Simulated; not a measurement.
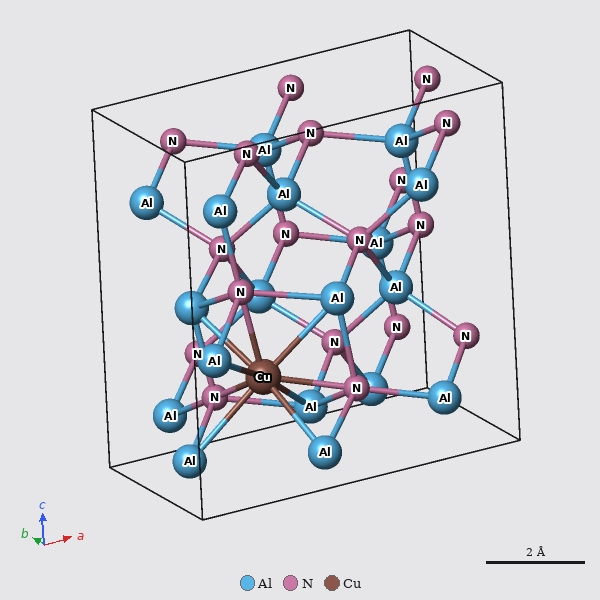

Ball-and-stick drawing of the structure, looking slightly off an axis. The edges of the supercell are marked. The host is AlN, in a cell of 36 sites, and the cell is neutral.

Question: What imperfection does the supercell contain?

Answer: An interstitial copper atom. It is bonded to six Al and three N (about 2.3 Å to Al, 1.9 Å to N).

All computed values are from DFT PBE, scalar-relativistic, plane waves, PAW. Settings: a kinetic-energy cutoff of 420 eV, a 2×2×2 sampling of the Brillouin zone, Gaussian smearing of 0.01 eV, collinear spins.

Question: Is the defect magnetic?

Answer: Yes, a net moment of 1.0 μB per cell in this solution.

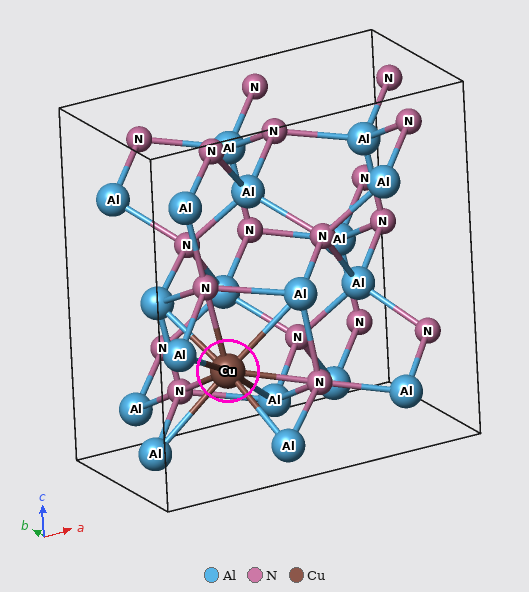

The same cell with a ring at the defect's site.

The atoms were relaxed in the host's cell with DFT PBE, scalar-relativistic, plane waves, PAW.

Time and hardware: the PBE relaxation behind this (37 atoms in its input) needed 40 s of wall time on 4 threads of virtual AMD Turin (Zen 5), with a peak memory of 1.3 GiB. The machine was shared, so the time is rough. The program was a development build.
